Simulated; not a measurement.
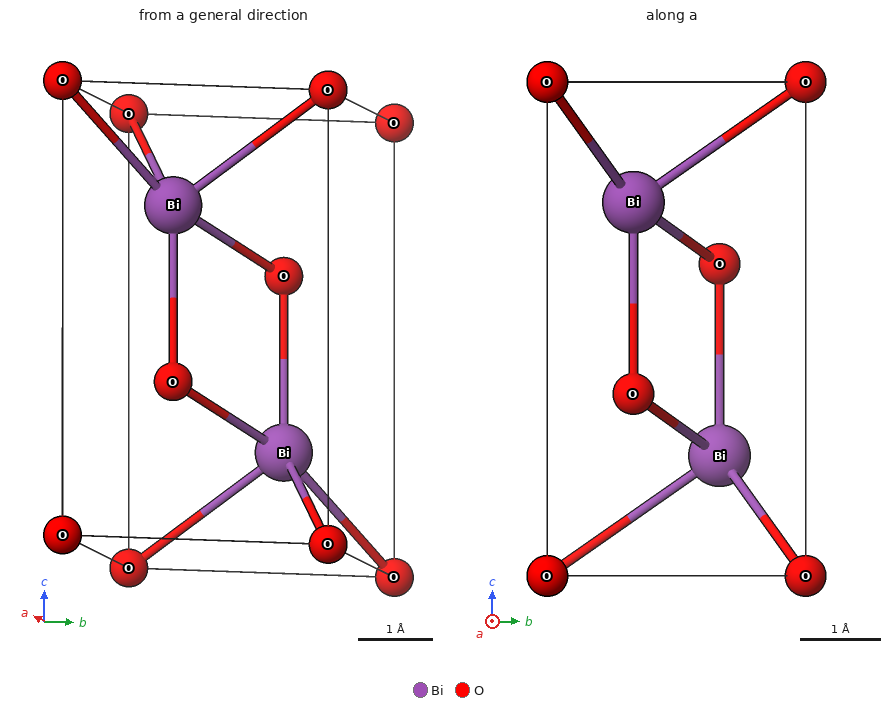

This ball-and-stick model is shown from a general direction and along the a axis. Thin lines show the conventional unit cell, with boundary atoms drawn in all their periodic places.

### Count the atoms and give the formula.

Bi2O3. The cell holds 2 Bi, 3 O, counting shared atoms by their share.

### What kind of lattice is this?

Primitive hexagonal lattice; the crystal system is trigonal.

### Name the space group.

P-3m1 (No. 164), with Bi on 2d, O on 2d and O on 1a.

### How far does the bonding extend?

The bonds build a three-dimensional framework.

Origin of the cell: a structure listed in the Materials Project. The cell was then strained or its atoms displaced on purpose. A calculation with the program used it as input.

Run time: the PBEsol single point behind this (5 atoms in its input) took 8.1 s (wall time) on one thread (processor not recorded). The program was a development build.
